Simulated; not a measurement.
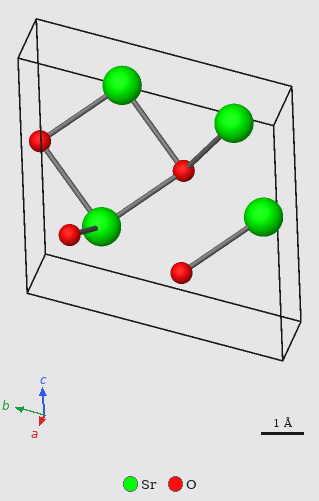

Lattice vibrations of solid SrO, space group P6₃/mmc (No. 194), at the zone centre of a doubled cell. A ball-and-stick model of the cell of the calculation, seen from a free direction.

Method: DFT PBEsol, scalar-relativistic, plane waves, PAW. (plane-wave cutoff 420 eV; k-point mesh 6 × 6 × 6; occupations gaussian; smearing width 0.05 eV; no spin polarisation)

Frequencies are those without the non-analytic (LO–TO) term.

Give the spectrum at this point.

The calculation's cell holds 8 atoms, so there are 21 modes besides the translations, in 12 levels. No level is unstable.

```json
{"level": "1", "degeneracy": "2", "frequency (cm⁻¹)": "113", "origin": "zone boundary"}
{"level": "2", "degeneracy": "2", "frequency (cm⁻¹)": "120", "origin": "zone boundary"}
{"level": "3", "degeneracy": "2", "frequency (cm⁻¹)": "125", "origin": "zone centre"}
{"level": "4", "degeneracy": "1", "frequency (cm⁻¹)": "188", "origin": "zone centre"}
{"level": "5", "degeneracy": "1", "frequency (cm⁻¹)": "207", "origin": "zone centre"}
{"level": "6", "degeneracy": "2", "frequency (cm⁻¹)": "212", "origin": "zone boundary"}
{"level": "7", "degeneracy": "2", "frequency (cm⁻¹)": "278", "origin": "zone boundary"}
{"level": "8", "degeneracy": "1", "frequency (cm⁻¹)": "288", "origin": "zone centre"}
{"level": "9", "degeneracy": "2", "frequency (cm⁻¹)": "294", "origin": "zone boundary"}
{"level": "10", "degeneracy": "2", "frequency (cm⁻¹)": "314", "origin": "zone centre"}
{"level": "11", "degeneracy": "2", "frequency (cm⁻¹)": "317", "origin": "zone centre"}
{"level": "12", "degeneracy": "2", "frequency (cm⁻¹)": "416", "origin": "zone boundary"}
```

The modes drawn as arrows (one member of each degenerate set), 6 of the levels:

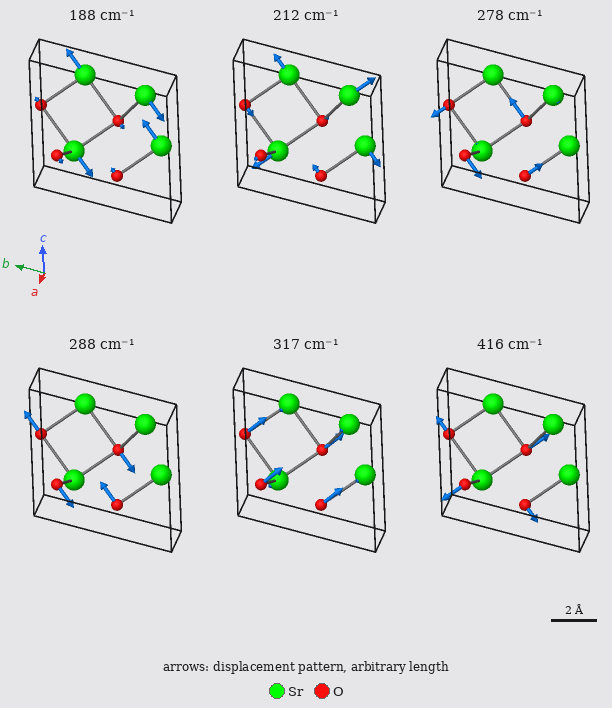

Run time: the PBEsol phonon run behind this needed 2.3 min of wall time on 2 threads of Arm Neoverse V1, with a peak memory of 0.8 GiB. Command: `dft run input.yaml --threads 2 --pin off --max-ram 5120MiB --backend cpu --events-out ev --progress --plain --runs-dir out`. The host was shared with other jobs. The program was a development build.
